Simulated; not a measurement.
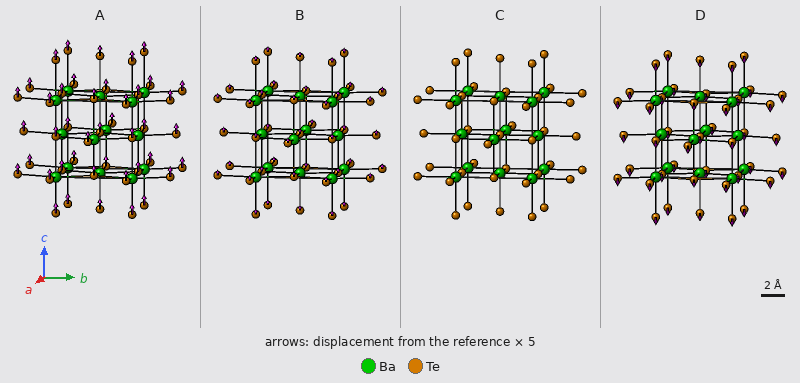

A scan of a crystal of BaTe (Fm-3m) along one coordinate. The picture is a ball-and-stick view of the conventional cell (4 times the calculation's cell), seen along the a axis, with a slight tilt. Purple arrows: displacements from the reference. Lengths and directions refer to the drawn axes.

All numbers below come from DFT PBE, scalar-relativistic, plane waves, PAW. Set-up: plane-wave cutoff 420 eV; k-point mesh 8 × 8 × 8; occupations gaussian; smearing width 0.05 eV; no spin polarisation. Energies (free energies at the smearing named) are counted from the cell as listed in its source, which wasn't relaxed.

What is being scanned?

The whole Te sublattice is shifted rigidly, towards the nearest copy of atom 1 (Ba) at 3.410 Å, all else fixed. In the frames the displacement is −0.20 Å (A), −0.10 Å (B), 0.00 Å (C), 0.15 Å (D). Their energies are 61.9 meV/cell, 14.8 meV/cell, 0.0 meV/cell, 34.0 meV/cell.

Cost: 8 of the runs behind this (PBE single point; inputs of 2 atoms) took 5.9 to 9.9 s of wall time each (median 8.3 s), on one thread (processor not recorded). The program was a development build.
